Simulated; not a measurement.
# SnSeS: what the electrons do

Space group P3m1. The cell comes from a database of computed structures, not from a measurement.

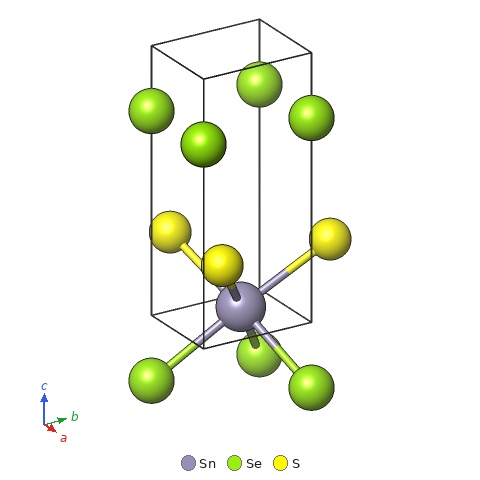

The conventional cell.

```yaml
crystal:
  lattice:
    - [3.76020, 0.00000, 0.00000]
    - [-1.88010, 3.25643, 0.00000]
    - [0.00000, 0.00000, 6.36403]
  atoms:
    - { symbol: Sn, position: [0.33333, 0.66667, 0.00765] }
    - { symbol: Se, position: [0.00000, 0.00000, 0.75771] }
    - { symbol: S, position: [0.66667, 0.33333, 0.23464] }
```

Method: DFT r2SCAN, scalar-relativistic, plane waves, PAW.

Core electrons are frozen (PAW), so the maps are meaningful between the atoms, not at the nuclei.

### 1. Bonding charge

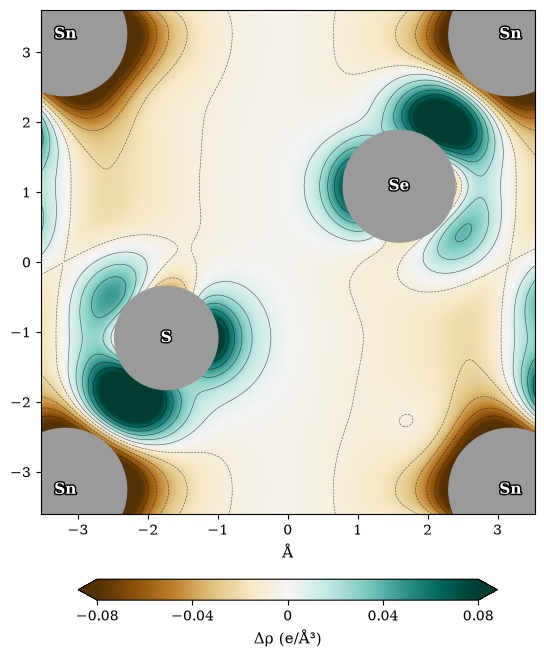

Density of the crystal less the sum of free-atom densities: a map on the (110) plane of the conventional cell, with grey discs over the atomic cores. Cores are masked to 0.9 Å (Sn), 0.8 Å (Se) and 0.7 Å (S).

Where does charge go when the atoms form this crystal?

S–Sn (2.61 Å): Δρ is +0.09 e/Å³ at the midpoint.
Se–Sn (2.69 Å): Δρ is +0.09 e/Å³ at the midpoint, with a peak of 0.12 e/Å³ 1.1 Å from Se: bond charge of a polar bond.
Over the whole cell, outside the masked cores, the largest gain, 0.13 e/Å³, lies 0.9 Å from a sulfur nucleus, and the largest loss lies at the edge of the masked core of Sn.
The rearranged charge, half the integral of |Δρ|, is about 0.25 e an atom.
Bader charges: Sn +1.53, Se −0.69 and S −0.84 e.

### 2. States by energy

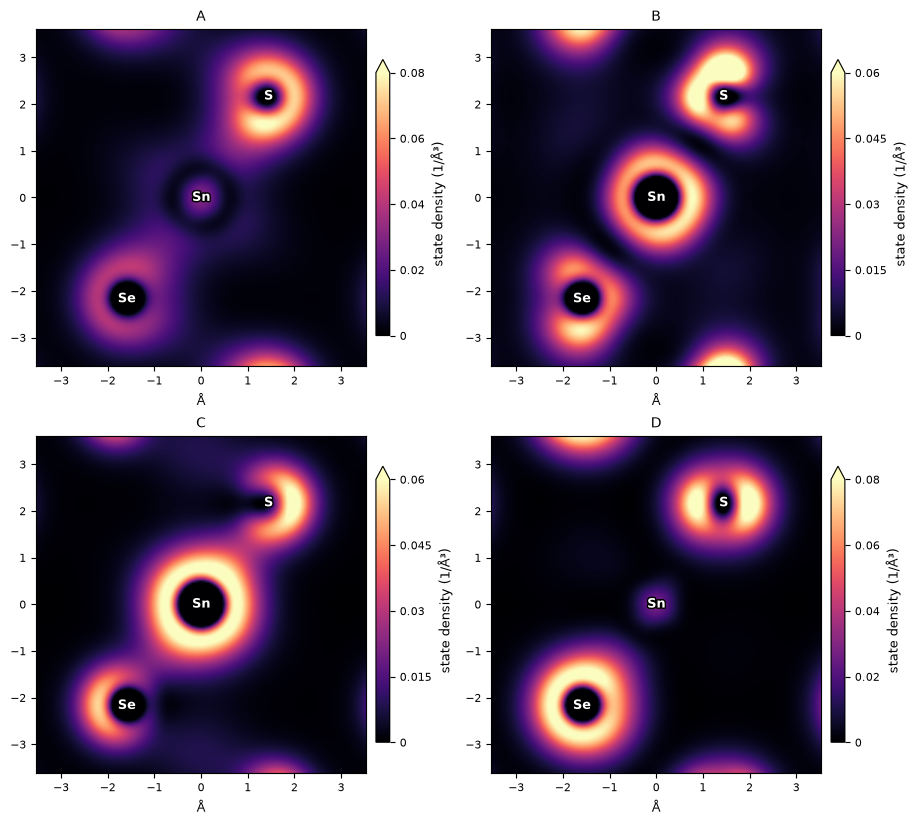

SnSeS: densities of the states in four energy windows, on the (110) plane of the conventional cell.

The windows, about the valence-band maximum, are −7.3 to −5.0 eV, −3.1 to −1.5 eV, −0.6 to 0.0 eV and +1.2 to +2.9 eV. Which panel shows which?

Panel A: −3.1 to −1.5 eV, the middle third of the upper valence band, mainly S 3p (45 %), Se 4p (30 %) and Sn 5p (20 %).
Panel B: +1.2 to +2.9 eV, a separate group of bands, mainly Sn 5s (35 %), Se 4p (30 %) and S 3p (30 %).
Panel C: −7.3 to −5.0 eV, a separate group of bands, mainly Sn 5s (45 %), S 3p (20 %) and Se 4p (20 %).
Panel D: −0.6 to 0.0 eV, the top of the valence band, mainly Se 4p (60 %) and S 3p (35 %).
The characters are Löwdin shares on a minimal set of atomic orbitals.

### 3. Moving an atom

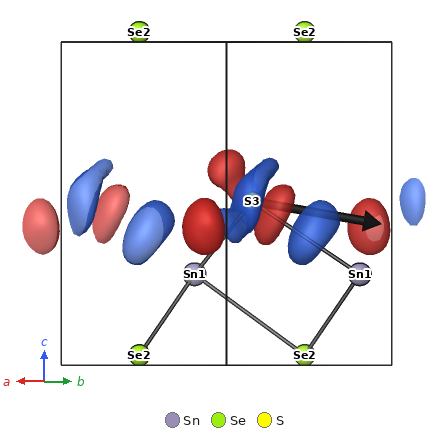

*S3 was moved by 0.05 Å roughly along [−1 1 0] in the axes of the cell drawn (arrow, not to scale). Change of the density less the rigid motion of the neutral atom's own density: blue surfaces at +0.005 and red ones at −0.005 e/Å³, in the cell of the calculation (origin moved) seen along [110].*

Describe the electronic response.

About 0.04 e is rearranged in the cell. Outside the cores the largest gain, 0.014 e/Å³, lies 1.3 Å from a tin nucleus and 1.3 Å from a sulfur one, and the largest loss lies at the edge of the masked core of S.

What restoring force does the calculation give for this move?

The force on it changes by 0.20 eV/Å along the move, against it: a stiffness of about 3.9 eV/Å² for this sublattice shift.

### 4. Putting it together

Charge passes from Sn (Pauling electronegativity 1.96, the largest loss an atom) to S (2.58, the largest gain), the direction that the scale predicts; the Bader charges fall short of whole formal charges, as they usually do.

Run times: 48 s (base cell), 23 s (state densities) and 110 s (moved atom), on 1 thread of Arm Neoverse V1, on a shared host.
